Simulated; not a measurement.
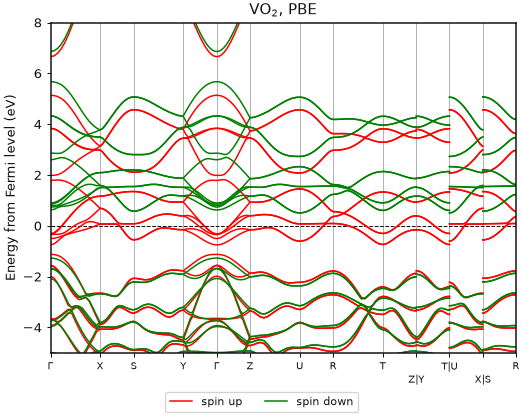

Band structure. Energies are counted from the Fermi level.

Which Bravais lattice do the labels of the path belong to?

A primitive orthorhombic lattice: the path Γ–X–S–Y–Γ–Z–U–R–T–Z|Y–T|U–X|S–R runs through the special points of its Brillouin zone.

This input was run:

```yaml
crystal:
  lattice:
    - [4.478754, 0.0, 0.0]
    - [0.0, 4.529512, 0.0]
    - [0.0, 0.0, 3.03751]
  atoms:
    - { symbol: V, position: [0.5, 0.5, 0.0], spin: 2.0 }
    - { symbol: V, position: [0.0, 0.0, 0.5], spin: 2.0 }
    - { symbol: O, position: [0.790267, 0.191674, 0.0] }
    - { symbol: O, position: [0.209733, 0.808326, 0.0] }
    - { symbol: O, position: [0.709733, 0.691674, 0.5] }
    - { symbol: O, position: [0.290267, 0.308326, 0.5] }
hamiltonian:
  xc: pbe
  pseudopotentials: { kind: paw }
magnetization:
  spin_polarized: true
kpoints:
  mp_grid: { grid: [6, 6, 9] }
  band_path:
    path:
      - [[0.0, 0.0, 0.0], [0.0, 0.0, 0.5], [0.5, 0.0, 0.5], [0.5, 0.0, 0.0], [0.0, 0.0, 0.0], [0.0, 0.5, 0.0], [0.0, 0.5, 0.5], [0.5, 0.5, 0.5], [0.5, 0.5, 0.0], [0.0, 0.5, 0.0]]
      - [[0.5, 0.0, 0.0], [0.5, 0.5, 0.0]]
      - [[0.0, 0.5, 0.5], [0.0, 0.0, 0.5]]
      - [[0.5, 0.0, 0.5], [0.5, 0.5, 0.5]]
    npoints: 14
scf:
  occupations: { method: fermi_dirac, width: 0.05 }
  n_extra_bands: 15
output:
  forces: true
  stress: true
  eigenvalues: true
  fatbands: false
```

System: VO$_{2}$, space group Pnnm, 6 atoms in the cell.

Method: PBE, built-in PAW, collinear spin, ferromagnetic start, no spin-orbit coupling, 6×6×9 k mesh, 420 eV cutoff, Fermi-Dirac smearing of 0.05 eV.

What kind of electronic state is this?

A half-metal: spin-up bands cross the Fermi level, while the spin-down bands leave a gap of 1.78 eV along the path around it. The cell's moment is 2.0 μB, a whole number as a half-metal requires.

Which levels at S lie nearest to the Fermi level?

At S the nearest levels lie 0.55 eV below and 0.08 eV above the Fermi level.

The run ends ferromagnetic, with 2.00 μB a cell. Semilocal functionals often make such compounds metallic where correlation or magnetic order opens a gap, which also shifts bond lengths. The magnetic state is the one that this start led to; another may lie lower. The cell is at −8 GPa in this functional. The cell is a database's computed one. In reduced coordinates of the cell that was run, X is (0, 0, 0.5), S is (0.5, 0, 0.5), Y is (0.5, 0, 0), Z is (0, 0.5, 0), U is (0, 0.5, 0.5), R is (0.5, 0.5, 0.5) and T is (0.5, 0.5, 0).

Timing: the PBE band structure behind this (6 atoms in its input) took 14 s on 2 threads of Intel Xeon Platinum 8488C (Sapphire Rapids), with a peak memory of 0.66 GiB. Command: `dft run input.yaml --threads 2 --pin off --max-ram 5632MiB --backend cpu --events-out ev --progress --plain --runs-dir out`. The host was shared, so the time is rough. The program was a development build.
